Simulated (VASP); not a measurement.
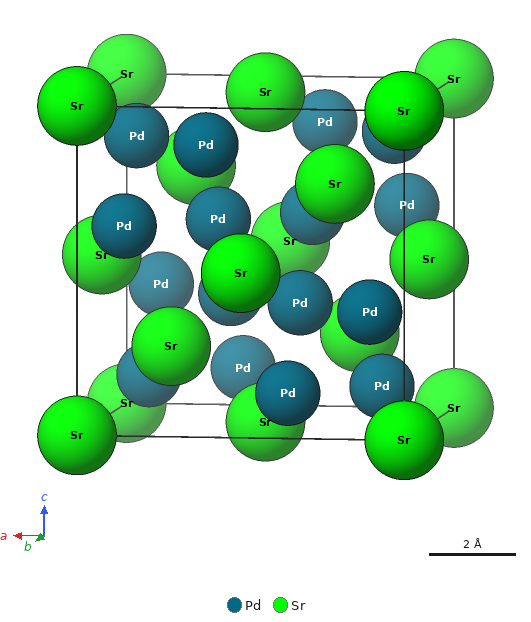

*The structure as given in the input (spheres-only view of the cell 4 times as large as that of the calculation, set on its symmetry axes, seen at an oblique angle).*

Molecular dynamics, with input and output: SrPd₂ (part 1 of 4)

System: SrPd₂ (Fd-3m, 6 atoms in the cell).
Method: Kohn-Sham DFT of a periodic cell, PBE, VASP PAW PBE potentials, recommended, no spin polarisation (VASP 6.6.1).

The structure derives from an entry of the Crystallography Open Database.

INCAR
```
SYSTEM = SrPd2
PREC = Accurate ; ENCUT = 520
EDIFF = 1E-5 ; ISMEAR = -1
SIGMA = 0.1 ; LREAL = .FALSE.
LASPH = .TRUE. ; NELM = 80
ALGO = Fast ; ISIF = 2
LWAVE = .FALSE. ; LCHARG = .FALSE.
GGA = PE ; NBANDS = 39
IBRION = 0 ; NSW = 30
POTIM = 3.0 ; TEBEG = 600.0
TEEND = 600.0 ; ISYM = 0
NELMIN = 4 ; RANDOM_SEED = 415240 0 0
MDALGO = 1 ; ANDERSEN_PROB = 0.0
```

KPOINTS
```
regular mesh
0
G
  3 3 3
  0 0 0
```

POSCAR
```
SrPd2
1.0
    0.0000000000      3.8833490000      3.8833490000
    3.8833490000      0.0000000000      3.8833490000
    3.8833490000      3.8833490000      0.0000000000
Pd Sr
4 2
Direct
    0.6250000000      0.6250000000      0.6250000000
    0.1250000000      0.6250000000      0.6250000000
    0.6250000000      0.6250000000      0.1250000000
    0.6250000000      0.1250000000      0.6250000000
    0.0000000000      0.0000000000      0.0000000000
    0.2500000000      0.2500000000      0.2500000000
```

Command:
```bash
cat potpaw_PBE.64/Pd/POTCAR potpaw_PBE.64/Sr_sv/POTCAR > POTCAR
mpirun -np 1 vasp_std > vasp.out
```

OSZICAR
```
N       E                     dE             d eps       ncg     rms          rms(c)
DAV:   1     0.402611497765E+03    0.40261E+03   -0.30266E+04  1092   0.150E+03
DAV:   2    -0.847683335973E+01   -0.41109E+03   -0.39211E+03  1190   0.342E+02
DAV:   3    -0.286324097246E+02   -0.20156E+02   -0.19744E+02  1613   0.668E+01
DAV:   4    -0.292691629287E+02   -0.63675E+00   -0.63413E+00  1491   0.958E+00
DAV:   5    -0.292815549916E+02   -0.12392E-01   -0.12392E-01  1482   0.117E+00    0.375E+01
RMM:   6    -0.284524819537E+02    0.82907E+00   -0.62207E+00  1120   0.121E+01    0.147E+01
RMM:   7    -0.281757034603E+02    0.27678E+00   -0.13427E+00  1093   0.601E+00    0.113E+01
RMM:   8    -0.280603009606E+02    0.11540E+00   -0.33354E-01  1150   0.329E+00    0.144E+00
RMM:   9    -0.280639980462E+02   -0.36971E-02   -0.57886E-02  1271   0.843E-01    0.676E-01
RMM:  10    -0.280650325503E+02   -0.10345E-02   -0.10766E-02  1477   0.312E-01    0.596E-01
RMM:  11    -0.280645962874E+02    0.43626E-03   -0.24833E-03  1340   0.201E-01    0.747E-01
RMM:  12    -0.280651387918E+02   -0.54250E-03   -0.21788E-03  1251   0.215E-01    0.291E-01
RMM:  13    -0.280651264569E+02    0.12335E-04   -0.50157E-04  1368   0.976E-02    0.260E-01
RMM:  14    -0.280650116170E+02    0.11484E-03   -0.17512E-04  1303   0.493E-02    0.195E-01
RMM:  15    -0.280649045324E+02    0.10708E-03   -0.39322E-04  1425   0.777E-02    0.386E-02
RMM:  16    -0.280649142706E+02   -0.97382E-05   -0.78369E-05  1122   0.310E-02
      1 T=   600. E= -.27677132E+02 F= -.28064914E+02 E0= -.28005730E+02  EK= 0.38778E+00 SP= 0.00E+00 SK= 0.00E+00
       N       E                     dE             d eps       ncg     rms          rms(c)
DAV:   1    -0.280593802330E+02    0.55243E-02   -0.30174E+00  1120   0.765E+00    0.386E-01
RMM:   2    -0.280626944489E+02   -0.33142E-02   -0.39293E-02  1104   0.119E+00    0.164E-01
RMM:   3    -0.280631799518E+02   -0.48550E-03   -0.59820E-03  1390   0.404E-01    0.797E-02
RMM:   4    -0.280631134409E+02    0.66511E-04   -0.78185E-04  1480   0.135E-01    0.417E-02
RMM:   5    -0.280631210535E+02   -0.76125E-05   -0.32725E-04  1566   0.832E-02    0.144E-02
RMM:   6    -0.280631301801E+02   -0.91266E-05   -0.12696E-04  1597   0.420E-02    0.915E-03
RMM:   7    -0.280631337720E+02   -0.35919E-05   -0.47975E-05  1007   0.234E-02
      2 T=   597. E= -.27677119E+02 F= -.28063134E+02 E0= -.28003920E+02  EK= 0.38602E+00 SP= 0.00E+00 SK= 0.00E+00
       N       E                     dE             d eps       ncg     rms          rms(c)
DAV:   1    -0.280577349159E+02    0.53953E-02   -0.52881E-03  1488   0.183E+00    0.336E-02
RMM:   2    -0.280578635305E+02   -0.12861E-03   -0.13506E-03  1094   0.206E-01    0.324E-02
RMM:   3    -0.280578648980E+02   -0.13675E-05   -0.97183E-05  1239   0.519E-02    0.218E-02
RMM:   4    -0.280578658283E+02   -0.93033E-06   -0.23195E-05   770   0.196E-02
      3 T=   589. E= -.27677103E+02 F= -.28057866E+02 E0= -.27998585E+02  EK= 0.38076E+00 SP= 0.00E+00 SK= 0.00E+00
       N       E                     dE             d eps       ncg     rms          rms(c)
DAV:   1    -0.280490751631E+02    0.87897E-02   -0.75479E-03  1402   0.185E+00    0.523E-02
RMM:   2    -0.280492328703E+02   -0.15771E-03   -0.17078E-03  1098   0.228E-01    0.409E-02
RMM:   3    -0.280492388688E+02   -0.59985E-05   -0.13229E-04  1262   0.595E-02    0.280E-02
RMM:   4    -0.280492426001E+02   -0.37313E-05   -0.35667E-05   876   0.233E-02
      4 T=   576. E= -.27677065E+02 F= -.28049243E+02 E0= -.27989853E+02  EK= 0.37218E+00 SP= 0.00E+00 SK= 0.00E+00
       N       E                     dE             d eps       ncg     rms          rms(c)
DAV:   1    -0.280374007998E+02    0.11838E-01   -0.46706E-03  1746   0.174E+00    0.331E-02
RMM:   2    -0.280374883724E+02   -0.87573E-04   -0.89496E-04  1095   0.158E-01    0.258E-02
RMM:   3    -0.280374959164E+02   -0.75440E-05   -0.86820E-05  1136   0.443E-02    0.183E-02
RMM:   4    -0.280374973924E+02   -0.14760E-05   -0.14906E-05   681   0.171E-02
      5 T=   558. E= -.27677019E+02 F= -.28037497E+02 E0= -.27977978E+02  EK= 0.36048E+00 SP= 0.00E+00 SK= 0.00E+00
       N       E                     dE             d eps       ncg     rms          rms(c)
DAV:   1    -0.280228683018E+02    0.14628E-01   -0.38669E-03  1789   0.170E+00    0.311E-02
RMM:   2    -0.280229164096E+02   -0.48108E-04   -0.58721E-04  1093   0.129E-01    0.215E-02
RMM:   3    -0.280229145696E+02    0.18400E-05   -0.46708E-05   891   0.369E-02    0.969E-03
RMM:   4    -0.280229153195E+02   -0.74994E-06   -0.89828E-06   668   0.134E-02
      6 T=   535. E= -.27676953E+02 F= -.28022915E+02 E0= -.27963258E+02  EK= 0.34596E+00 SP= 0.00E+00 SK= 0.00E+00
       N       E                     dE             d eps       ncg     rms          rms(c)
DAV:   1    -0.280058098208E+02    0.17105E-01   -0.37256E-03  1749   0.164E+00    0.181E-02
RMM:   2    -0.280058403401E+02   -0.30519E-04   -0.35835E-04  1090   0.102E-01    0.137E-02
RMM:   3    -0.280058417292E+02   -0.13891E-05   -0.25940E-05   714   0.274E-02    0.764E-03
RMM:   4    -0.280058421598E+02   -0.43063E-06   -0.44108E-06   646   0.993E-03
      7 T=   509. E= -.27676874E+02 F= -.28005842E+02 E0= -.27946058E+02  EK= 0.32897E+00 SP= 0.00E+00 SK= 0.00E+00
       N       E                     dE             d eps       ncg     rms          rms(c)
DAV:   1    -0.279866445259E+02    0.19197E-01   -0.27182E-03  1691   0.158E+00    0.158E-02
RMM:   2    -0.279866708685E+02   -0.26343E-04   -0.29903E-04  1065   0.831E-02    0.109E-02
RMM:   3    -0.279866728313E+02   -0.19628E-05   -0.23373E-05   696   0.225E-02    0.554E-03
RMM:   4    -0.279866733663E+02   -0.53502E-06   -0.46829E-06   627   0.911E-03
      8 T=   479. E= -.27676804E+02 F= -.27986673E+02 E0= -.27926797E+02  EK= 0.30987E+00 SP= 0.00E+00 SK= 0.00E+00
       N       E                     dE             d eps       ncg     rms          rms(c)
DAV:   1    -0.279658156477E+02    0.20857E-01   -0.21753E-03  1553   0.151E+00    0.139E-02
RMM:   2    -0.279658344877E+02   -0.18840E-04   -0.23265E-04  1064   0.796E-02    0.101E-02
RMM:   3    -0.279658354747E+02   -0.98703E-06   -0.19078E-05   681   0.222E-02    0.524E-03
RMM:   4    -0.279658359230E+02   -0.44832E-06   -0.40028E-06   618   0.895E-03
      9 T=   447. E= -.27676729E+02 F= -.27965836E+02 E0= -.27905914E+02  EK= 0.28911E+00 SP= 0.00E+00 SK= 0.00E+00
       N       E                     dE             d eps       ncg     rms          rms(c)
DAV:   1    -0.279437583424E+02    0.22077E-01   -0.19783E-03  1441   0.144E+00    0.804E-03
RMM:   2    -0.279437749865E+02   -0.16644E-04   -0.20156E-04  1062   0.714E-02    0.891E-03
RMM:   3    -0.279437763665E+02   -0.13800E-05   -0.16275E-05   665   0.194E-02    0.644E-03
RMM:   4    -0.279437767208E+02   -0.35425E-06   -0.34359E-06   584   0.808E-03
     10 T=   413. E= -.27676655E+02 F= -.27943777E+02 E0= -.27883872E+02  EK= 0.26712E+00 SP= 0.00E+00 SK= 0.00E+00
       N       E                     dE             d eps       ncg     rms          rms(c)
DAV:   1    -0.279209312456E+02    0.22845E-01   -0.18514E-03  1323   0.136E+00    0.728E-03
RMM:   2    -0.279209467223E+02   -0.15477E-04   -0.18710E-04  1058   0.646E-02    0.897E-03
RMM:   3    -0.279209480013E+02   -0.12790E-05   -0.13934E-05   660   0.171E-02    0.652E-03
RMM:   4    -0.279209483228E+02   -0.32155E-06   -0.28601E-06   574   0.684E-03
     11 T=   378. E= -.27676585E+02 F= -.27920948E+02 E0= -.27861130E+02  EK= 0.24436E+00 SP= 0.00E+00 SK= 0.00E+00
       N       E                     dE             d eps       ncg     rms          rms(c)
DAV:   1    -0.278977769438E+02    0.23171E-01   -0.16246E-03  1267   0.128E+00    0.130E-02
RMM:   2    -0.278977968414E+02   -0.19898E-04   -0.24121E-04  1033   0.633E-02    0.896E-03
RMM:   3    -0.278977983468E+02   -0.15054E-05   -0.19020E-05   661   0.181E-02    0.375E-03
RMM:   4    -0.278977987321E+02   -0.38524E-06   -0.35252E-06   558   0.730E-03
     12 T=   342. E= -.27676519E+02 F= -.27897799E+02 E0= -.27838139E+02  EK= 0.22128E+00 SP= 0.00E+00 SK= 0.00E+00
       N       E                     dE             d eps       ncg     rms          rms(c)
DAV:   1    -0.278747399383E+02    0.23058E-01   -0.21249E-03  1229   0.119E+00    0.856E-03
RMM:   2    -0.278747598270E+02   -0.19889E-04   -0.23400E-04  1028   0.618E-02    0.638E-03
RMM:   3    -0.278747615036E+02   -0.16766E-05   -0.18001E-05   657   0.173E-02    0.332E-03
RMM:   4    -0.278747618101E+02   -0.30649E-06   -0.30746E-06   534   0.690E-03
     13 T=   307. E= -.27676461E+02 F= -.27874762E+02 E0= -.27815328E+02  EK= 0.19830E+00 SP= 0.00E+00 SK= 0.00E+00
       N       E                     dE             d eps       ncg     rms          rms(c)
DAV:   1    -0.278522332772E+02    0.22528E-01   -0.16057E-03  1154   0.109E+00    0.469E-03
RMM:   2    -0.278522463668E+02   -0.13090E-04   -0.15725E-04   985   0.526E-02    0.666E-03
RMM:   3    -0.278522474773E+02   -0.11106E-05   -0.11445E-05   634   0.141E-02    0.513E-03
RMM:   4    -0.278522477056E+02   -0.22824E-06   -0.23803E-06   503   0.601E-03
     14 T=   272. E= -.27676410E+02 F= -.27852248E+02 E0= -.27793100E+02  EK= 0.17584E+00 SP= 0.00E+00 SK= 0.00E+00
       N       E                     dE             d eps       ncg     rms          rms(c)
DAV:   1    -0.278306225017E+02    0.21625E-01   -0.15272E-03  1140   0.994E-01    0.742E-03
RMM:   2    -0.278306322788E+02   -0.97771E-05   -0.12081E-04   979   0.493E-02    0.934E-03
RMM:   3    -0.278306332591E+02   -0.98035E-06   -0.96995E-06   628   0.131E-02    0.842E-03
RMM:   4    -0.278306334803E+02   -0.22118E-06   -0.21162E-06   481   0.559E-03
     15 T=   239. E= -.27676362E+02 F= -.27830633E+02 E0= -.27771818E+02  EK= 0.15427E+00 SP= 0.00E+00 SK= 0.00E+00
       N       E                     dE             d eps       ncg     rms          rms(c)
DAV:   1    -0.278102525061E+02    0.20381E-01   -0.12277E-03  1101   0.890E-01    0.225E-02
RMM:   2    -0.278102577665E+02   -0.52604E-05   -0.99779E-05   950   0.445E-02    0.113E-02
RMM:   3    -0.278102579913E+02   -0.22483E-06   -0.10109E-05   626   0.145E-02    0.651E-03
RMM:   4    -0.278102579232E+02    0.68116E-07   -0.25421E-06   518   0.727E-03
     16 T=   207. E= -.27676322E+02 F= -.27810258E+02 E0= -.27751812E+02  EK= 0.13394E+00 SP= 0.00E+00 SK= 0.00E+00
       N       E                     dE             d eps       ncg     rms          rms(c)
DAV:   1    -0.277914082427E+02    0.18850E-01   -0.11703E-03  1148   0.790E-01    0.588E-03
RMM:   2    -0.277914154929E+02   -0.72502E-05   -0.92563E-05   996   0.458E-02    0.761E-03
RMM:   3    -0.277914160984E+02   -0.60546E-06   -0.70016E-06   610   0.119E-02    0.681E-03
RMM:   4    -0.277914162159E+02   -0.11750E-06   -0.13437E-06   436   0.484E-03
     17 T=   178. E= -.27676293E+02 F= -.27791416E+02 E0= -.27733359E+02  EK= 0.11512E+00 SP= 0.00E+00 SK= 0.00E+00
       N       E                     dE             d eps       ncg     rms          rms(c)
DAV:   1    -0.277743501257E+02    0.17066E-01   -0.10345E-03  1085   0.685E-01    0.138E-02
RMM:   2    -0.277743554522E+02   -0.53265E-05   -0.70051E-05   842   0.388E-02    0.106E-02
RMM:   3    -0.277743556115E+02   -0.15927E-06   -0.70357E-06   601   0.123E-02    0.699E-03
RMM:   4    -0.277743558573E+02   -0.24575E-06   -0.15942E-06   513   0.548E-03
     18 T=   152. E= -.27676262E+02 F= -.27774356E+02 E0= -.27716696E+02  EK= 0.98094E-01 SP= 0.00E+00 SK= 0.00E+00
       N       E                     dE             d eps       ncg     rms          rms(c)
DAV:   1    -0.277592761519E+02    0.15079E-01   -0.74035E-04  1163   0.585E-01    0.199E-02
RMM:   2    -0.277592780490E+02   -0.18971E-05   -0.67508E-05   922   0.399E-02    0.107E-02
RMM:   3    -0.277592781345E+02   -0.85462E-07   -0.67100E-06   597   0.125E-02    0.470E-03
RMM:   4    -0.277592779992E+02    0.13523E-06   -0.17110E-06   497   0.564E-03
     19 T=   128. E= -.27676237E+02 F= -.27759278E+02 E0= -.27702011E+02  EK= 0.83041E-01 SP= 0.00E+00 SK= 0.00E+00
       N       E                     dE             d eps       ncg     rms          rms(c)
DAV:   1    -0.277463273769E+02    0.12951E-01   -0.67671E-04  1029   0.495E-01    0.684E-03
RMM:   2    -0.277463302522E+02   -0.28752E-05   -0.38972E-05   721   0.317E-02    0.632E-03
RMM:   3    -0.277463305527E+02   -0.30057E-06   -0.38739E-06   562   0.937E-03    0.447E-03
RMM:   4    -0.277463307029E+02   -0.15011E-06   -0.82488E-07   360   0.417E-03
     20 T=   108. E= -.27676223E+02 F= -.27746331E+02 E0= -.27689446E+02  EK= 0.70108E-01 SP= 0.00E+00 SK= 0.00E+00
       N       E                     dE             d eps       ncg     rms          rms(c)
DAV:   1    -0.277356072109E+02    0.10723E-01   -0.52011E-04   924   0.421E-01    0.349E-03
RMM:   2    -0.277356088811E+02   -0.16701E-05   -0.26079E-05   650   0.270E-02    0.553E-03
RMM:   3    -0.277356091057E+02   -0.22469E-06   -0.27879E-06   566   0.799E-03    0.448E-03
RMM:   4    -0.277356091563E+02   -0.50562E-07   -0.72847E-07   287   0.374E-03
     21 T=    92. E= -.27676207E+02 F= -.27735609E+02 E0= -.27679085E+02  EK= 0.59402E-01 SP= 0.00E+00 SK= 0.00E+00
       N       E                     dE             d eps       ncg     rms          rms(c)
DAV:   1    -0.277271651178E+02    0.84440E-02   -0.46339E-04   937   0.381E-01    0.551E-03
RMM:   2    -0.277271673938E+02   -0.22760E-05   -0.34392E-05   676   0.281E-02    0.407E-03
RMM:   3    -0.277271676985E+02   -0.30476E-06   -0.42209E-06   552   0.917E-03    0.180E-03
RMM:   4    -0.277271677908E+02   -0.92264E-07   -0.89129E-07   329   0.408E-03
     22 T=    79. E= -.27676197E+02 F= -.27727168E+02 E0= -.27670974E+02  EK= 0.50971E-01 SP= 0.00E+00 SK= 0.00E+00
       N       E                     dE             d eps       ncg     rms          rms(c)
DAV:   1    -0.277210024715E+02    0.61652E-02   -0.47100E-04  1002   0.379E-01    0.603E-03
RMM:   2    -0.277210040685E+02   -0.15971E-05   -0.23251E-05   634   0.244E-02    0.336E-03
RMM:   3    -0.277210042352E+02   -0.16671E-06   -0.24790E-06   518   0.772E-03    0.123E-03
RMM:   4    -0.277210042873E+02   -0.52029E-07   -0.42529E-07   222   0.351E-03
     23 T=    69. E= -.27676190E+02 F= -.27721004E+02 E0= -.27665108E+02  EK= 0.44814E-01 SP= 0.00E+00 SK= 0.00E+00
       N       E                     dE             d eps       ncg     rms          rms(c)
DAV:   1    -0.277170788754E+02    0.39254E-02   -0.42050E-04  1032   0.413E-01    0.334E-03
```

Run time: the PBE dynamics run behind this (6 atoms in its input) needed 7.2 min (wall time) on one MPI rank of Intel Xeon 6975P-C (Granite Rapids). The host was shared with other jobs.
